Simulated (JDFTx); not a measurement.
**PbS: 7 runs along one coordinate**

System: PbS (Fm-3m, 2 atoms in the cell).
Method: Kohn-Sham DFT of a periodic cell, LDA, PseudoDojo-SR-LDA-0.4.1-standard, no spin polarisation (JDFTx 1.7.0 (patched build)).

The 7 runs differ only in the geometry, by an even scaling of the cell at fixed fractional positions. The structure derives from an entry of the Crystallography Open Database.

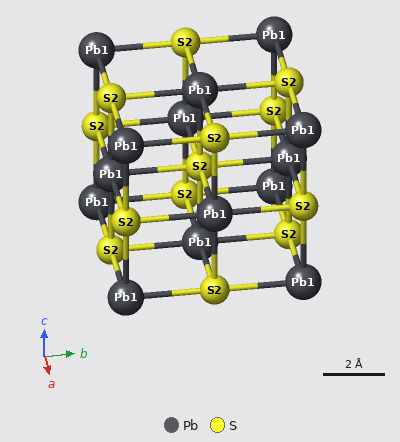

Figure 1. The structure of run 4 (ball-and-stick view of the cell 4 times as large as that of the calculation, set on its symmetry axes, seen at an oblique angle; atoms are numbered from 1 in the order of the input). An atom can appear more than once, as a periodic image.

### Input of run 4
```
lattice \
    0.0000000000     2.9657500000     2.9657500000 \
    2.9657500000     0.0000000000     2.9657500000 \
    2.9657500000     2.9657500000     0.0000000000
latt-scale 1.889726124626 1.889726124626 1.889726124626
coords-type Lattice
ion Pb     0.0000000000     0.0000000000     0.0000000000 1
ion S      0.5000000000     0.5000000000     0.5000000000 1

ion-species pseudo/Pb.upf
ion-species pseudo/S.upf
elec-cutoff 28 224
elec-ex-corr lda-PW
kpoint-folding 8 8 8
elec-smearing Fermi 0.0018374661
elec-n-bands 16
electronic-SCF nIterations 100 energyDiffThreshold 1e-09
electronic-minimize nIterations 30 energyDiffThreshold 1e-7
forces-output-coords Cartesian

dump-name run.$VAR
dump End Ecomponents EigStats BandEigs Kpoints Forces Stress ElecDensity Dtot KEdensity
```

Command:
```bash
jdftx -c 1 -i PbS.in -o PbS.out
```

Lattice vectors (Å) and fractional positions of run 4:
```
   0.000000    2.965750    2.965750
   2.965750    0.000000    2.965750
   2.965750    2.965750    0.000000
Pb  0.000000  0.000000  0.000000
S   0.500000  0.500000  0.500000
```

Run 3 differs from it as follows:
```diff
-    0.0000000000     2.9657500000     2.9657500000 \
-    2.9657500000     0.0000000000     2.9657500000 \
-    2.9657500000     2.9657500000     0.0000000000
+    0.0000000000     2.9458450378     2.9458450378 \
+    2.9458450378     0.0000000000     2.9458450378 \
+    2.9458450378     2.9458450378     0.0000000000
```

### Results, with one run withheld

```tsv
run	volume per atom (Å³)	free energy per atom, from the lowest run given (meV)	pressure (GPa)	gap on the mesh (eV)
1	24.521	1.48	1.15	0.01
2	25.042	0.00	−0.23	0.09
3	25.564	?	?	?
4	26.086	9.40	−2.59	0.24
5	26.607	19.50	−3.60	0.31
6	27.129	32.70	−4.50	0.37
7	27.651	48.70	−5.31	0.43
```

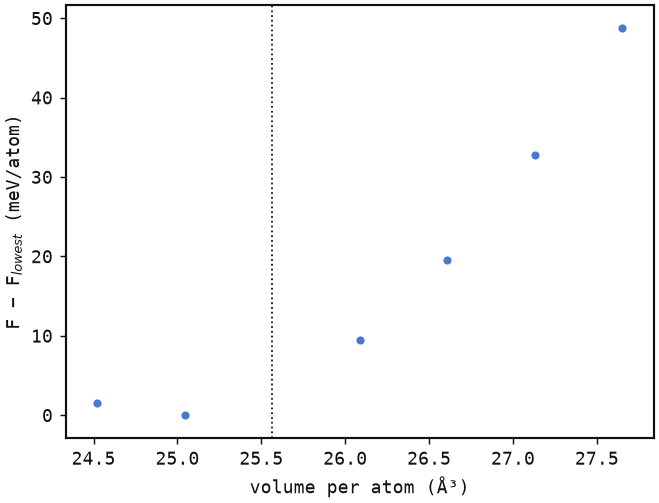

Figure 2. Free energy per atom of the runs given; the dotted line marks run 3.

What should run 3 give?

A cubic polynomial in V^(−2/3) (the Birch–Murnaghan form), fitted to the 6 runs given, misses them by at most 0.01 meV per atom. With x = V^(−2/3) − 0.11355 Å⁻², it reads F = 10.218 − 5787.9 x + 8.1269e+05 x² + 4.1805e+05 x³ (meV per atom). At run 3 it gives 2.78 meV per atom, and the run itself gives 2.78. The slope of the fit gives a pressure −dF/dV of −1.47 GPa there, and the run prints −1.47 GPa. The fit has its minimum at 24.955 Å³ per atom, where V d²F/dV² gives 63.9 GPa: the bulk modulus at this level, since symmetry fixes the shape and the positions. The gap on the mesh goes, without turning, from 0.01 eV in run 1 to 0.43 eV in run 7; run 3 has 0.17 eV. These are gaps of this functional on this mesh, which can miss the band edges; they aren't the measured gap.

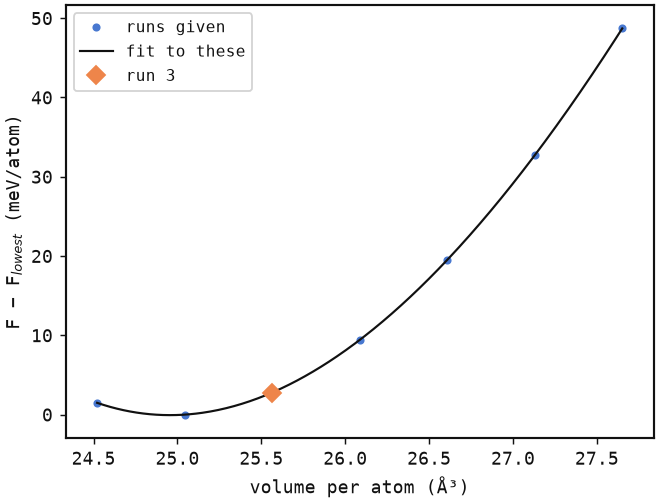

Figure 3. The fit and the withheld run.

### Some lines of the output (run 3)
```
[...]
unit cell volume = 345.03
     Etot =      -70.8252668299994070
        F =      -70.8252917465347167
	HOMO-LUMO gap: +0.006191
	Optical gap  : +0.006191 at state 4 ( [ +0.000000 +0.000000 +0.500000 ] spin 0 )
```

Notes: Spin–orbit coupling is left out, which matters for Pb.

Run times: 7 timed runs behind this (LDA equation of state; inputs of 2 atoms) needed 27 to 30 s of wall time each (median 29 s), on one thread of AMD EPYC 9R45 (Zen 5). The hosts were shared, so the times are rough.
